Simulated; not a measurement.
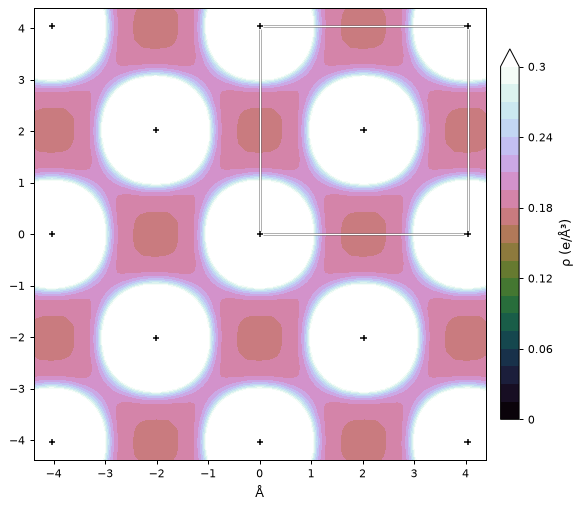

The valence pseudo-density on a plane through atoms (crosses mark nuclei in the plane).

These are results of DFT PBE+D3(BJ), scalar-relativistic, plane waves, PAW, not measurements.

Candidates:
A. Ti$_{12}$H$_{2}$CO (slab), a = 5.71 Å, b = 5.71 Å, c = 24.42 Å, α = 90.00°, β = 90.00°, γ = 120.00°. Computed without spin polarisation.
B. Ti, a = 4.04 Å, b = 4.04 Å, c = 4.04 Å, α = 90.00°, β = 90.00°, γ = 90.00°. Space group Fm-3m; computed without spin polarisation.
C. MoS$_{2}$, a = 3.15 Å, b = 3.15 Å, c = 12.09 Å, α = 90.00°, β = 90.00°, γ = 120.00°. Space group P6₃/mmc; computed without spin polarisation.

Which candidate gave the map?

Candidate B: Ti on the (100) plane of the conventional cell, which holds Ti. Ti–Ti (2.86 Å): ρ at the midpoint is about 0.2 e/Å³.

Timing: 3 timed runs behind this needed 2.9 to 94 s of wall time each, on 1 to 4 threads of various Arm Neoverse and Intel Xeon processors. The hosts were shared, and the program was a development build.
